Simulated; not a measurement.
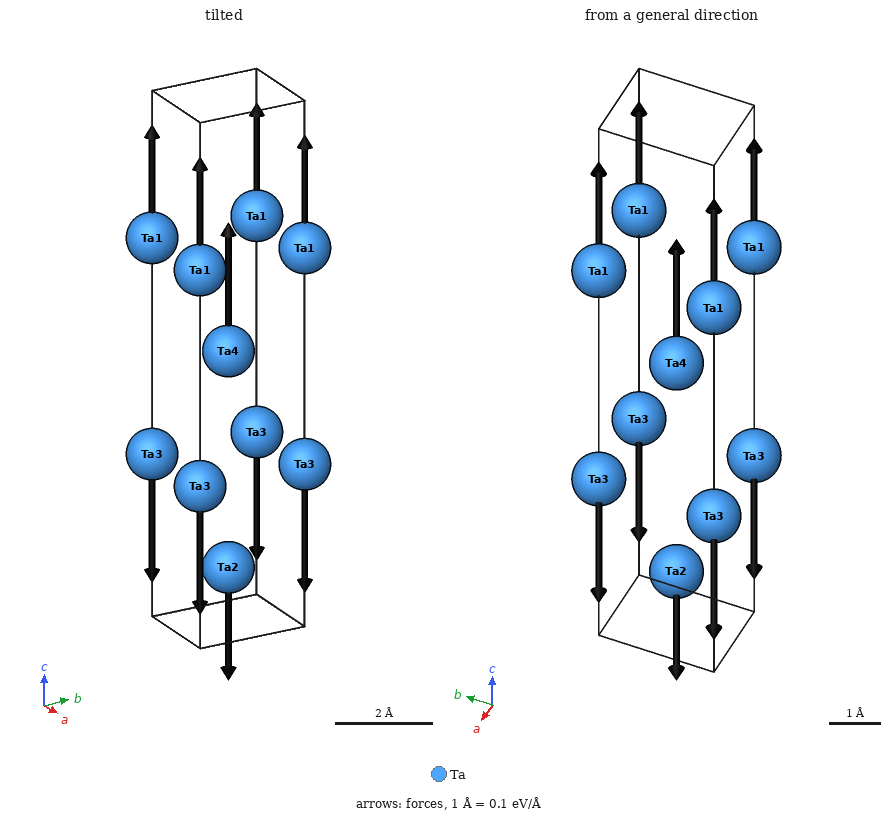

Spheres-only representation of a periodic structure, projected slightly off an axis and from a general direction. The wireframe shows the simulation cell. The arrows are the computed forces on the atoms.

System: Ta. The calculation: DFT PBEsol, scalar-relativistic, plane waves, PAW, with 420 eV cutoff, the zone sampled with 22×22×7 points, Gaussian smearing of 0.15 eV, no spin polarisation.

### Has this structure been optimised to equilibrium?

No. The atoms still feel forces of up to about 0.23 eV/Å, far above a usual threshold of 0.01 to 0.03 eV/Å.

The structure comes from a structure as deposited in the Crystallography Open Database. The crystal was then opened or pressed together across a cut. It was the input of a calculation with the program.

Run time: the PBEsol single point behind this (4 atoms in its input) took 30 s on 2 threads of Arm Neoverse V2, with a peak memory of 1.1 GiB. The host was shared, so the time is rough. The program was a development build.
